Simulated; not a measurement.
**AlGa₃N₄: a changed input and its effect**

System: AlGa₃N₄ (Pm, 8 atoms in the cell).
Method of run 1: DFT PBEsol, scalar-relativistic, plane waves, PAW, no spin polarisation.

The structure derives from a Materials Project entry. Text and figures count atoms from 1; the logs count them from 0 in places.

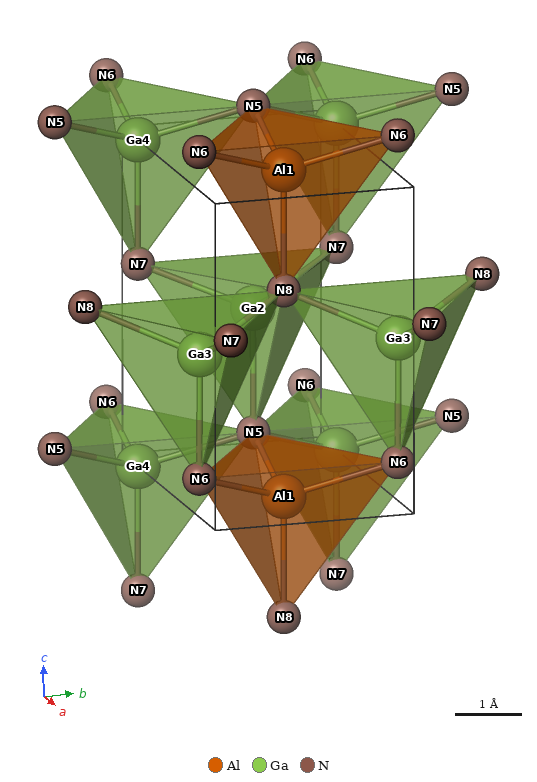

Fig. 1: The structure (polyhedral view of the cell of the calculation, set on other vectors, seen slightly off an axis; polyhedra are completed across the faces of the cell; atoms are numbered from 1 in the order of the input).

**The input, run 1**
```yaml
crystal:
  lattice:
    - [5.1423512025, 0.0, 0.0001032783]
    - [0.0, 3.1649848011, 0.0]
    - [-0.0035856884, 0.0, 4.6567200173]
  atoms:
    - { symbol: Al, position: [0.0006034235, 0.5, 0.6673576246] }
    - { symbol: Ga, position: [0.4991167026, 0.5, 0.3349195796] }
    - { symbol: Ga, position: [0.499027384, 0.0, 0.8315570006] }
    - { symbol: Ga, position: [0.9998617813, 0.0, 0.1661805284] }
    - { symbol: "N", position: [0.1196687536, 0.5, 0.3400974151] }
    - { symbol: "N", position: [0.1176459797, 0.0, 0.8263760593] }
    - { symbol: "N", position: [0.6204436392, 0.0, 0.1662162869] }
    - { symbol: "N", position: [0.6312323461, 0.5, 0.6672965055] }
basis:
  ecutwfc: 420
kpoints:
  mp_grid: { grid: [6, 8, 6] }
hamiltonian:
  xc: pbesol
scf:
  occupations: { method: gaussian, width: 0.05 }
output:
  forces: true
  stress: true
  eigenvalues: true
```

Launched with:
```bash
dft run input.yaml --threads 2 --pin off --max-ram 5120MiB --backend cpu --events-out ev --progress --plain --runs-dir out
```

Hardware: 2 threads of Intel Xeon @ 2.50GHz (Skylake/Cascade Lake), 189 GiB of memory available, shared host.

**Output, shortened to warnings, some set-up lines, iterations and results (run 1)**
```
Basis set: ecut = 420 eV, 1489 PW (Γ), exchange–correlation on 72×48×64 points (8 copies of the dense FFT grid, shifted against one another)
Symmetry: 2 space group operations
k-points: 100 of 288 (time reversal used)
Initial density: superposition of atomic densities (neutral atoms: chi_scale 0, normalization atom), corrected by the library's trained network
[...]
SCF iter   1: F=—  HF=-13270.666951 eV  |F-HF|=—  |Δ(HF+E_count)|=         —  Δρ=1.31e-2  dr2=1.21e-1  ethr=1.77e-3  ⟨swp⟩=6.3  Hψ=16686  notcnv=0  defer=17
SCF iter   2: F=—  HF=-13270.630978 eV  |F-HF|=—  |Δ(HF+E_count)|=   3.60e-2  Δρ=2.72e-3  dr2=5.61e-3  ethr=1.95e-4  ⟨swp⟩=2.1  Hψ=6259  notcnv=0  defer=336
SCF iter   3: F=—  HF=-13270.629774 eV  |F-HF|=—  |Δ(HF+E_count)|=   1.20e-3  Δρ=1.10e-3  dr2=7.87e-4  ethr=9.05e-6  ⟨swp⟩=2.0  Hψ=4734  notcnv=0  defer=236
SCF iter   4: F=—  HF=-13270.629604 eV  |F-HF|=—  |Δ(HF+E_count)|=   1.70e-4  Δρ=2.69e-4  dr2=4.56e-5  ethr=1.27e-6  ⟨swp⟩=2.9  Hψ=6585  notcnv=0  defer=236
SCF iter   5: F=—  HF=-13270.629527 eV  |F-HF|=—  |Δ(HF+E_count)|=   7.72e-5  Δρ=8.87e-5  dr2=7.67e-6  ethr=7.36e-8  ⟨swp⟩=2.0  Hψ=6659  notcnv=0  defer=236
SCF iter   6: F=—  HF=-13270.629526 eV  |F-HF|=—  |Δ(HF+E_count)|=   1.28e-6  Δρ=4.66e-5  dr2=1.81e-6  ethr=1.24e-8  ⟨swp⟩=2.0  Hψ=6536  notcnv=0  defer=236
SCF iter   7: F=-13270.629525 eV  HF=-13270.629525 eV  |F-HF|=2.43e-8  |Δ(HF+E_count)|=   5.31e-7  Δρ=9.60e-6  dr2=8.03e-8  ethr=1.61e-10  ⟨swp⟩=8.1  Hψ=19048  notcnv=0
SCF 1 converged in 7 iterations: F = -13270.629525 eV  dr2 = 8.03e-8
SCF converged after 7 iterations
Free energy (F): -13270.629525 eV
Harris-Foulkes:  -13270.629525 eV  (|F-HF|=2.43e-8)
Internal energy: -13270.629525 eV  (E = F + TS)
E sigma→0 (E₀):  -13270.629525 eV
Fermi energy:    13.293478 eV
--- Per-component energies (eV) ---
  E_band       = 113.661769
  E_kinetic    = 931.307638
  E_local      = -6237.334017  (includes V_loc(G=0)·N_el)
  E_nonlocal   = 1487.037584
  E_hartree    = 2892.584634
  E_xc         = -495.220459
  E_vxc        = -523.660168  (∫ρ·V_xc dr)
  E_paw        = -6804.173731  (= ΣΔE_a)
  E_vpaw       = -1328.853293  (= ΣTr[D̂ρ^β])
  E_aug_tail   = 0.000096  (compensation charges beyond the density's cutoff)
  E_ewald      = -5047.551737
  E_core_change = 2.720468  (= ΣΔE_core)
  E_smearing   = -0.000000  (= −TS)
  E_closure    = -0.000000  (closes the sum)
  Σ components = -13270.629525   (vs F -13270.629525, Δ=0.00e0)
--- Forces (eV/Å), atoms counted from 1 ---
  atom   1  Al    -1.95778418     0.00000000     3.96026497
  atom   2  Ga    -2.20797010    -0.00000000    -3.84740841
  atom   3  Ga    -2.17565237    -0.00000000    -4.29842440
  atom   4  Ga    -1.98433760     0.00000000     4.00279214
  atom   5  N      2.13053364    -0.00000000    -4.10502738
  atom   6  N      1.79275336    -0.00000000    -4.22455658
  atom   7  N      2.06705119     0.00000000     4.43251518
  atom   8  N      2.33542205     0.00000000     4.07981656
  max |Σ_I F_I| component: 2.79e-5 eV/Å
--- Stress (GPa, compression-positive) ---
       16.165290       0.000000       0.764536
        0.000000      27.137841       0.000000
        0.764544       0.000000     110.888435
  P = ⅓ Tr σ = 51.3972 GPa (513.972 kbar)
```

The input of run 2 differs as follows (lines with − go, lines with + come):
```diff
-  mp_grid: { grid: [6, 8, 6] }
+  mp_grid: { grid: [9, 12, 9] }
+  algorithm: density_mixing
+magnetization:
+  spin_polarized: true
```

What does this change do to the results?

The energy is the same within 0.01 meV per atom. With spin allowed, the absolute moment of the cell comes to 0.00 μB. No starting moments were typed, and not all magnetic orders were tried. The SCF takes 12 iterations against 7. The irreducible k-points go from 100 to 287. On the same kind of shared host run 2 took about 4.7 times as long. The two runs start from different initial densities, which also moves the count.

**Output, shortened to warnings, some set-up lines, iterations and results (run 2)**
```
Basis set: ecut = 420 eV, 1489 PW (Γ), exchange–correlation on 72×48×64 points (8 copies of the dense FFT grid, shifted against one another)
Symmetry: 2 space group operations
k-points: 287 of 972 (time reversal used)
Initial density: superposition of atomic densities (chi_scale 0.1, normalization cell, long waves kept (reshape's long-wave potential 0.08 eV rms))
[...]
SCF iter   1: F=—  HF=-13274.985250 eV  |F-HF|=—  |Δ(HF+E_count)|=         —  Δρ=6.77e-2 (↑6.77e-2 ↓6.77e-2)  dr2=1.38e1  dr2_m=0.00e0  M=0.000 μB ∫|m|=0.000 μB  β_m=0.30  …
SCF iter   2: F=—  HF=-13271.935621 eV  |F-HF|=—  |Δ(HF+E_count)|=    3.05e0  Δρ=3.77e-2 (↑3.77e-2 ↓3.77e-2)  dr2=4.18e0  dr2_m=0.00e0  M=0.000 μB ∫|m|=0.000 μB  β_m=0.47  …
SCF iter   3: F=—  HF=-13270.676280 eV  |F-HF|=—  |Δ(HF+E_count)|=    1.26e0  Δρ=1.21e-2 (↑1.21e-2 ↓1.21e-2)  dr2=2.49e-1  dr2_m=1.22e-5  M=0.009 μB ∫|m|=0.009 μB  …
SCF iter   4: F=—  HF=-13270.687168 eV  |F-HF|=—  |Δ(HF+E_count)|=         —  Δρ=1.22e-2 (↑1.22e-2 ↓1.22e-2)  dr2=2.54e-1  dr2_m=1.02e-5  M=0.000 μB ∫|m|=0.001 μB  β_m=0.47  …
SCF iter   5: F=—  HF=-13270.647478 eV  |F-HF|=—  |Δ(HF+E_count)|=         —  Δρ=7.30e-3 (↑7.30e-3 ↓7.30e-3)  dr2=1.04e-1  dr2_m=0.00e0  M=0.000 μB ∫|m|=0.000 μB  β_m=0.47  …
SCF iter   6: F=—  HF=-13270.634480 eV  |F-HF|=—  |Δ(HF+E_count)|=   1.30e-2  Δρ=4.48e-3 (↑4.48e-3 ↓4.48e-3)  dr2=4.33e-2  dr2_m=0.00e0  M=0.000 μB ∫|m|=0.000 μB  β_m=0.74  …
SCF iter   7: F=—  HF=-13270.629280 eV  |F-HF|=—  |Δ(HF+E_count)|=   5.20e-3  Δρ=5.08e-4 (↑5.08e-4 ↓5.08e-4)  dr2=4.50e-4  dr2_m=0.00e0  M=0.000 μB ∫|m|=0.000 μB  β_m=0.87  …
SCF iter   8: F=—  HF=-13270.629519 eV  |F-HF|=—  |Δ(HF+E_count)|=   2.39e-4  Δρ=1.38e-4 (↑1.38e-4 ↓1.38e-4)  dr2=4.38e-5  dr2_m=0.00e0  M=0.000 μB ∫|m|=0.000 μB  β_m=0.81  …
SCF iter   9: F=—  HF=-13270.629540 eV  |F-HF|=—  |Δ(HF+E_count)|=   2.12e-5  Δρ=4.44e-5 (↑4.44e-5 ↓4.44e-5)  dr2=4.31e-6  dr2_m=0.00e0  M=0.000 μB ∫|m|=0.000 μB  β_m=0.76  …
SCF iter  10: F=—  HF=-13270.629540 eV  |F-HF|=—  |Δ(HF+E_count)|=   4.50e-7  Δρ=1.41e-5 (↑1.41e-5 ↓1.41e-5)  dr2=5.00e-7  dr2_m=0.00e0  M=0.000 μB ∫|m|=0.000 μB  β_m=0.74  …
SCF iter  11: F=—  HF=-13270.629540 eV  |F-HF|=—  |Δ(HF+E_count)|=   3.09e-8  Δρ=6.70e-6 (↑6.70e-6 ↓6.70e-6)  dr2=1.01e-7  dr2_m=0.00e0  M=0.000 μB ∫|m|=0.000 μB  β_m=0.80  …
SCF iter  12: F=-13270.629540 eV  HF=-13270.629540 eV  |F-HF|=1.21e-9  |Δ(HF+E_count)|=   2.92e-8  Δρ=1.48e-6 (↑1.48e-6 ↓1.48e-6)  dr2=5.83e-9  dr2_m=0.00e0  M=0.000 μB …
SCF 1 converged in 12 iterations: F = -13270.629540 eV  dr2 = 5.83e-9
SCF converged after 12 iterations
Magnetization: 0.0000 μB (31.0000 up, 31.0000 down)
Absolute magnetization: 0.0000 μB (∫|ρ↑−ρ↓|)
Spin contamination: 0.0000 ħ² per cell (⟨S²⟩ above its minimum at these occupations)
Per-site moments (μB) at R_I (Å): [(0.0, 0.6776477362835707), (0.0, 0.6970677221272363), (0.0, 0.6923403995475763), (0.0, 0.6990877037134053), (0.0, 0.6776477362835707), (0.0, 0.6990877037134053), (0.0, 0.6923403995475763), (0.0, 0.6970677221272363)]
Free energy (F): -13270.629540 eV
Harris-Foulkes:  -13270.629540 eV  (|F-HF|=1.21e-9)
Internal energy: -13270.629540 eV  (E = F + TS)
E sigma→0 (E₀):  -13270.629540 eV
Fermi energy:    13.293493 eV
--- Per-component energies (eV) ---
  E_band       = 113.660388
  E_kinetic    = 931.306646
  E_local      = -6237.330862  (includes V_loc(G=0)·N_el)
  E_nonlocal   = 1487.034051
  E_hartree    = 2892.582542
  E_xc         = -495.220731
  E_vxc        = -523.660451  (∫ρ·V_xc dr)
  E_paw        = -6804.170013  (= ΣΔE_a)
  E_vpaw       = -1328.851834  (= ΣTr[D̂ρ^β])
  E_aug_tail   = 0.000096  (compensation charges beyond the density's cutoff)
  E_ewald      = -5047.551737
  E_core_change = 2.720468  (= ΣΔE_core)
  E_smearing   = -0.000000  (= −TS)
  E_closure    = 0.000000  (closes the sum)
  Σ components = -13270.629540   (vs F -13270.629540, Δ=0.00e0)
--- Forces (eV/Å), atoms counted from 1 ---
  atom   1  Al    -1.95778826     0.00000000     3.96034928
  atom   2  Ga    -2.20799249    -0.00000000    -3.84749643
  atom   3  Ga    -2.17561315    -0.00000000    -4.29845851
  atom   4  Ga    -1.98438741     0.00000000     4.00279781
  atom   5  N      2.13050028    -0.00000000    -4.10502674
  atom   6  N      1.79267482    -0.00000000    -4.22454313
  atom   7  N      2.06707584     0.00000000     4.43255316
  atom   8  N      2.33549990     0.00000000     4.07982891
  max |Σ_I F_I| component: 3.05e-5 eV/Å
--- Stress (GPa, compression-positive) ---
       16.165953       0.000000       0.764832
        0.000000      27.137894       0.000000
        0.764839       0.000000     110.889174
  P = ⅓ Tr σ = 51.3977 GPa (513.977 kbar)
```

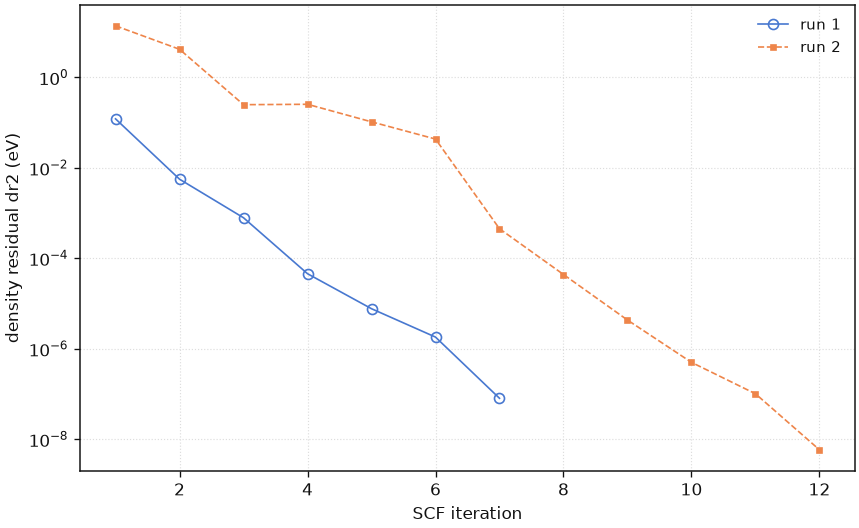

Fig. 2: Convergence of the two runs: density residual dr2 against the SCF iteration. Run 1 takes 7 iterations in all, and run 2 takes 12.

**The two runs side by side**

```tsv
quantity	run 1	run 2
outcome	converged	converged
free energy per atom (eV)	−1658.8287	−1658.8287
gap on the mesh (eV)	2.54	2.54
pressure (GPa)	51.40	51.40
largest force (eV/Å)	4.891	4.891
SCF iterations	7	12
irreducible k-points	100	287
plane waves at Γ	1489	1489
net moment of the cell (μB)	–	0.00
absolute moment of the cell (μB)	–	0.00
wall time (shared host)	26 s	2.1 min
```

For run 2: Warnings: spin is on but no starting moments are given.
